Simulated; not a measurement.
# Single-point calculation of Al$_{8}$P$_{8}$CO (part 1 of 2)

System: Al$_{8}$P$_{8}$CO (slab, 18 atoms in the cell).
Method: DFT PBE, scalar-relativistic, plane waves, PAW, PAW set soft_1, no spin polarisation.

The structure derives from an entry of the Crystallography Open Database. Figures and captions count atoms from 1; the log counts them from 0 in places.

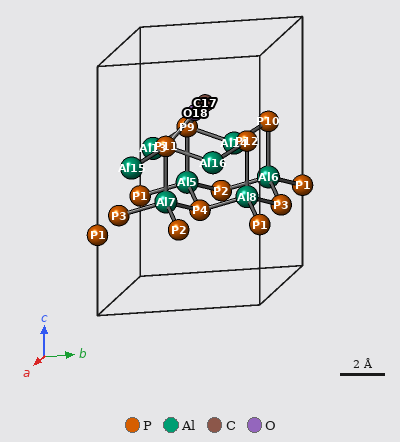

**Figure 1.** The structure (ball-and-stick view of the cell of the calculation, with the vacuum cut short, seen slightly off an axis; atoms are numbered from 1 in the order of the input). An atom can appear more than once, as a periodic image.

### Input
```yaml
crystal:
  lattice:
    - [7.7873963424, 0.0, 0.0]
    - [-3.8936981712, 6.7440830618, 0.0]
    - [0.0, 0.0, 21.4407122393]
  atoms:
    - { symbol: P, position: [0.0, 0.0, 0.1865609666] }
    - { symbol: P, position: [0.0, 0.5, 0.1865609666] }
    - { symbol: P, position: [0.5, 0.0, 0.1865609666] }
    - { symbol: P, position: [0.5, 0.5, 0.1865609666] }
    - { symbol: Al, position: [0.1666666667, 0.3333333333, 0.2236305286] }
    - { symbol: Al, position: [0.1666666667, 0.8333333333, 0.2236305286] }
    - { symbol: Al, position: [0.6666666667, 0.3333333333, 0.2236305286] }
    - { symbol: Al, position: [0.6666666667, 0.8333333333, 0.2236305286] }
    - { symbol: P, position: [0.1666666667, 0.3333333333, 0.3470366169] }
    - { symbol: P, position: [0.1666666667, 0.8333333333, 0.3470366169] }
    - { symbol: P, position: [0.6666666667, 0.3333333333, 0.3470366169] }
    - { symbol: P, position: [0.6666666667, 0.8333333333, 0.3470366169] }
    - { symbol: Al, position: [0.3333333333, 0.1666666667, 0.3173942049] }
    - { symbol: Al, position: [0.3333333333, 0.6666666667, 0.3173942049] }
    - { symbol: Al, position: [0.8333333333, 0.1666666667, 0.3173942049] }
    - { symbol: Al, position: [0.8333333333, 0.6666666667, 0.3173942049] }
    - { symbol: C, position: [0.3789711017, 0.5, 0.4141985649] }
    - { symbol: O, position: [0.6210288983, 0.5, 0.4141985649] }
basis:
  ecutwfc: 420
kpoints:
  mp_grid: { grid: [6, 6, 1] }
hamiltonian:
  xc: pbe
  pseudopotentials: { kind: paw, paw: { folder: soft_1 } }
scf:
  occupations: { method: gaussian, width: 0.05 }
output:
  forces: true
  eigenvalues: true
  write_density: true
  write_potential: true
  elf: true
  volumetric_format: npy
efield:
  axis: 3
  dipole_correction: true
  ramp_width: 0.04
```

Run as:
```bash
dft run input.yaml --threads 1 --pin off --max-ram 3072MiB --backend cpu --events-out ev --progress --plain --runs-dir out
```

### What the program printed
```
Engine: dft, aarch64-unknown-linux-gnu
Pseudopotentials: kind: paw
Pseudopotential: P, paw, valence charge 5, recommended cutoff 420 eV (normal), [file]
Pseudopotential: Al, paw, valence charge 3, recommended cutoff 420 eV (normal), [file]
Pseudopotential: C, paw, valence charge 4, recommended cutoff 420 eV (normal), [file]
Pseudopotential: O, paw, valence charge 6, recommended cutoff 420 eV (normal), [file]
Functional definition: PBE
  parameter kappa = 0.804
  parameter beta = 0.06672455060314922
  exchange = pbe_x(kappa = kappa, mu = beta*pi^2/3)
  correlation = pbe_c(beta = beta)
Crystal: 18 atoms, lattice volume = 1126.042 Å³
Basis set: ecut = 420 eV, 21977 PW (Γ), exchange–correlation on 108×108×288 points (8 copies of the dense FFT grid, shifted against one another)
Bands: 55, of which v1, the nominal top of the filled ones, is band 37 counted from 1 (36 counted from 0)
Symmetry: 1 space group operations
Space group: P1 (ITA 1), of the structure as read, at distance tolerance 1.0e-4 Å
k-points: 20 of 36 (time reversal used)
Non-local potential: P, projectors of the file, l = 0: 2, l = 1: 2, l = 2: 1
Non-local potential: Al, projectors of the file, l = 0: 2, l = 1: 2, l = 2: 1
Non-local potential: C, projectors of the file, l = 0: 2, l = 1: 2, l = 2: 1
Non-local potential: O, projectors of the file, l = 0: 2, l = 1: 2, l = 2: 1
PAW form: soft (Blöchl's): semilocal exchange-correlation on the pseudo side does not see the compensation charge
PAW one-centre angular grid: P, 110 points (default); XC on 64 Gauss nodes
PAW one-centre angular grid: Al, 110 points (default); XC on 64 Gauss nodes
PAW one-centre angular grid: C, 110 points (default); XC on 64 Gauss nodes
PAW one-centre angular grid: O, 110 points (default); XC on 64 Gauss nodes
Initial density: superposition of atomic densities (neutral atoms: chi_scale 0, normalization atom)
Initial wavefunctions: pseudopotential atomic-orbital guess
Functional: x = pbe(κ = 0.804, μ = 0.2195149727645171), c = pbe(β = 0.06672455060314922)
SCF iter   1: F=—  HF=-11162.839779 eV  |F-HF|=—  |Δ(HF+E_count)|=         —  Δρ=3.26e-2  dr2=1.86e1  ethr=3.10e-3  p=0.000 e·Å  D=1.94e-8 V/Å  ΔV_dip=-0.00 eV  dr2_dipole=2.31e-1  V_vac-E_F(+/−)=6.72/6.72 eV  ⟨swp⟩=9.1  Hψ=6689  notcnv=0  defer=70
efield: sawtooth ramp at fractional position 0.7804 (placed from the atoms, in the widest stretch of the axis that holds none; the zero of the levels goes with the place), width 0.0400; the density the first Hamiltonian is built on has a dipole p = 0.000 e·Å; the dipole correction subtracts the counter field D = 1.94e-8 V/Å, which shifts the + side's vacuum level by -0.00 eV against the − side's; the planar-averaged density in the ramp window peaks in size at 4.6e-8 e/Å³
preconditioner: auto → Resta (q_TF=auto, 1.733 Å⁻¹)  ε∞=2.4  [insulator: Δε(μ)=0.286 eV  Ē_g=7.972 eV  σ=0.050 eV  W_gap=1.00  n_scr=94 (ndim 8)  ℏωp=9.4 eV  f_vac=0.610  D(μ)=0.00/eV (n_scr^D=0)  ε∞_Penn≈2.4  vacuum switching on, ρ_ref=4.6e-3 e/Å³]
SCF iter   2: F=—  HF=-11164.360551 eV  |F-HF|=—  |Δ(HF+E_count)|=    1.52e0  Δρ=5.84e-2  dr2=6.21e1  ethr=3.10e-3  p=0.339 e·Å  D=5.44e-2 V/Å  ΔV_dip=-1.17 eV  dr2_dipole=6.49e-1  V_vac-E_F(+/−)=5.52/6.68 eV  ⟨swp⟩=4.0  Hψ=2381  notcnv=0  defer=257  recentre
preconditioner: auto → LDOS  [metal: Δε(μ)=0.010 eV  Ē_g=7.681 eV  σ=0.050 eV  W_gap=0.12  n_scr=94 (ndim 8)  ℏωp=9.4 eV  f_vac=0.615  D(μ)=12.03/eV (n_scr^D=50)  β→1.0]
SCF iter   3: F=—  HF=-11160.304554 eV  |F-HF|=—  |Δ(HF+E_count)|=    4.06e0  Δρ=2.04e-2  dr2=7.03e0  ethr=3.10e-3  p=0.024 e·Å  D=3.80e-3 V/Å  ΔV_dip=-0.08 eV  dr2_dipole=2.45e-2  V_vac-E_F(+/−)=6.32/6.41 eV  ⟨swp⟩=3.4  Hψ=2399  notcnv=0  defer=234
SCF iter   4: F=—  HF=-11158.969691 eV  |F-HF|=—  |Δ(HF+E_count)|=    1.33e0  Δρ=6.29e-3  dr2=8.71e-1  ethr=3.10e-3  p=-0.035 e·Å  D=-5.69e-3 V/Å  ΔV_dip=0.12 eV  dr2_dipole=1.22e-4  V_vac-E_F(+/−)=5.78/5.66 eV  ⟨swp⟩=2.7  Hψ=2007  notcnv=0  defer=249
SCF iter   5: F=—  HF=-11158.910689 eV  |F-HF|=—  |Δ(HF+E_count)|=   5.90e-2  Δρ=2.57e-3  dr2=1.51e-1  ethr=1.18e-3  p=-0.016 e·Å  D=-2.57e-3 V/Å  ΔV_dip=0.06 eV  dr2_dipole=4.79e-3  V_vac-E_F(+/−)=5.71/5.65 eV  ⟨swp⟩=2.0  Hψ=1041  notcnv=0  defer=250
SCF iter   6: F=—  HF=-11158.906795 eV  |F-HF|=—  |Δ(HF+E_count)|=   3.89e-3  Δρ=1.42e-3  dr2=2.18e-2  ethr=2.04e-4  p=-0.022 e·Å  D=-3.49e-3 V/Å  ΔV_dip=0.07 eV  dr2_dipole=1.79e-4  V_vac-E_F(+/−)=5.67/5.60 eV  ⟨swp⟩=2.8  Hψ=1352  notcnv=0  defer=251
SCF iter   7: F=—  HF=-11158.907493 eV  |F-HF|=—  |Δ(HF+E_count)|=   6.98e-4  Δρ=8.77e-4  dr2=1.55e-2  ethr=2.94e-5  p=-0.009 e·Å  D=-1.49e-3 V/Å  ΔV_dip=0.03 eV  dr2_dipole=6.69e-4  V_vac-E_F(+/−)=5.64/5.61 eV  ⟨swp⟩=2.0  Hψ=1590  notcnv=0  defer=251
SCF iter   8: F=—  HF=-11158.906756 eV  |F-HF|=—  |Δ(HF+E_count)|=   7.37e-4  Δρ=5.80e-4  dr2=7.30e-3  ethr=2.09e-5  p=-0.006 e·Å  D=-1.03e-3 V/Å  ΔV_dip=0.02 eV  dr2_dipole=6.02e-4  V_vac-E_F(+/−)=5.62/5.60 eV  ⟨swp⟩=2.1  Hψ=1343  notcnv=0  defer=251
SCF iter   9: F=—  HF=-11158.906502 eV  |F-HF|=—  |Δ(HF+E_count)|=   2.54e-4  Δρ=2.39e-4  dr2=1.53e-3  ethr=9.87e-6  p=-0.007 e·Å  D=-1.16e-3 V/Å  ΔV_dip=0.02 eV  dr2_dipole=1.23e-4  V_vac-E_F(+/−)=5.62/5.59 eV  ⟨swp⟩=1.0  Hψ=849  notcnv=0  defer=251
SCF iter  10: F=—  HF=-11158.906511 eV  |F-HF|=—  |Δ(HF+E_count)|=   8.64e-6  Δρ=8.95e-5  dr2=1.94e-4  ethr=2.07e-6  p=-0.007 e·Å  D=-1.18e-3 V/Å  ΔV_dip=0.03 eV  dr2_dipole=1.95e-5  V_vac-E_F(+/−)=5.62/5.59 eV  ⟨swp⟩=2.5  Hψ=1372  notcnv=0  defer=251
SCF iter  11: F=—  HF=-11158.906511 eV  |F-HF|=—  |Δ(HF+E_count)|=   3.63e-7  Δρ=2.48e-5  dr2=1.90e-5  ethr=2.62e-7  p=-0.008 e·Å  D=-1.28e-3 V/Å  ΔV_dip=0.03 eV  dr2_dipole=1.10e-6  V_vac-E_F(+/−)=5.62/5.59 eV  ⟨swp⟩=2.1  Hψ=1403  notcnv=0  defer=251
SCF iter  12: F=—  HF=-11158.906724 eV  |F-HF|=—  |Δ(HF+E_count)|=   2.13e-4  Δρ=9.95e-6  dr2=3.12e-6  ethr=2.57e-8  p=-0.008 e·Å  D=-1.29e-3 V/Å  ΔV_dip=0.03 eV  dr2_dipole=3.86e-7  V_vac-E_F(+/−)=5.62/5.59 eV  ⟨swp⟩=2.0  Hψ=1778  notcnv=0  defer=251
SCF iter  13: F=—  HF=-11158.906726 eV  |F-HF|=—  |Δ(HF+E_count)|=   1.09e-6  Δρ=4.94e-6  dr2=6.64e-7  ethr=4.22e-9  p=-0.008 e·Å  D=-1.31e-3 V/Å  ΔV_dip=0.03 eV  dr2_dipole=3.18e-8  V_vac-E_F(+/−)=5.62/5.59 eV  ⟨swp⟩=2.0  Hψ=1328  notcnv=0  defer=251
SCF iter  14: F=-11158.906726 eV  HF=-11158.906726 eV  |F-HF|=1.16e-7  |Δ(HF+E_count)|=   5.49e-7  Δρ=1.73e-6  dr2=7.55e-8  ethr=1.35e-10  p=-0.008 e·Å  D=-1.32e-3 V/Å  ΔV_dip=0.03 eV  dr2_dipole=3.29e-9  V_vac-E_F(+/−)=5.62/5.59 eV  ⟨swp⟩=24.0  Hψ=12677  notcnv=0
SCF 1 converged in 14 iterations: F = -11158.906726 eV  dr2 = 7.55e-8
  greatest PAW one-centre occupation: 0.882 electrons in one spin orbital (limit 2), on the O atom at site 17 (counted from 0), in its partial waves of l = 0
```

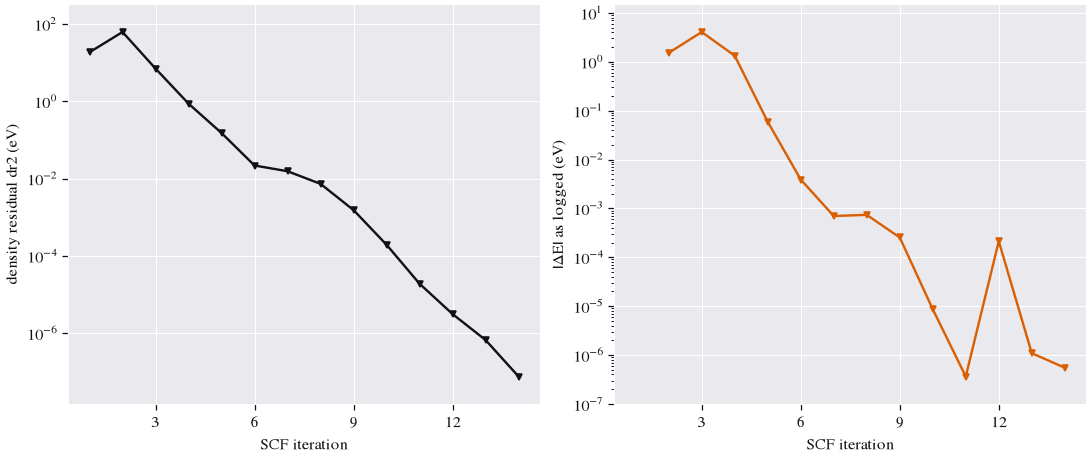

**Figure 2.** Convergence of the self-consistent field: density residual dr2 and size of the energy change against the SCF iteration. The residual comes down, with one marked jump up, by a factor of about 3, at step 2.

```
WARN: The output density's exchange-correlation potential varies sharply where the density is thin. Do not read a vacuum level from v_tot or v_xc, or from such a field of the output density. On a cell that repeats whose density bears no net charge and no dipole along the vacuum's axis use v_es (v_loc + v_h of the components); under efield.dipole_correction with no amplitude use v_es + v_field, which holds any external_charges[].barrier, or the levels of the report's work_function block, which leave it out; under a non-zero efield.amplitude the vacuum is tilted and has no level; on a cell that repeats and bears such a dipole with no correction it is tilted too, and efield.dipole_correction with no amplitude gives each side of its ramp a level where efield: is served; in a cell that repeats whose density bears a net charge (total_charge, or a fill off its count) it is curved and has none; of a slab under crystal.periodic whose density bears no net charge use v_es, which has a level on each side, short of where the two are joined; of another it falls or rises all the way out and has none; of a slab beside external_charges read slab_vacuum_level instead, which it has where they leave it neutral. The grid or the basis barely resolves most such structure, and the values can differ between equally converged runs; as a rule a tighter scf.convergence.dr2_threshold does not remove it. Where the density itself ripples (under the LDA too) a higher basis.ecutwfc lessens it. The files hold the spikes' plane waves up to the density's cutoff. Files: v_tot_of_output_density and the like, and their columns of v_z.tsv (output.write_potential); v_xc_of_output_density and the like, and their columns of v_comp_z.tsv (output.write_potential_components). Measured: with its Gaussian average of σ = 0.25 Å subtracted twice, the exchange-correlation potential is over 0.1 eV at 21 of the grid points where the equally averaged density (valence and model cores) is under 1e-3 e/Å³, and 0.212 eV at the most among them, at an averaged density of 1.8e-7 e/Å³. The input density's (outcome.potential() and, of a run that writes arrays, v_tot and v_xc) is over 0.1 eV, so measured, at 120 points of its own thin density, 0.164 eV at the most. See output.write_potential in the manual, Limitations
SCF converged after 14 iterations
Free energy (F): -11158.906726 eV
Harris-Foulkes:  -11158.906726 eV  (|F-HF|=1.16e-7)
Internal energy: -11158.894380 eV  (E = F + TS)
E sigma→0 (E₀):  -11158.900553 eV
Entropy (-TS):   -0.012347 eV (-0.686 meV/atom)
Fermi energy:    -2.139821 eV
Dipole field:    D = -0.001348 V/Å  (p = -0.008390 e·Å, saw-weighted, corrected)
Work function:   Φ+ = 5.6205 eV   Φ− = 5.5916 eV
```

Timing: the PBE single point behind this (18 atoms in its input) needed 5.2 min on one thread of Arm Neoverse N1, with a peak memory of 1.5 GiB. The host was shared with other jobs. The program was a development build.
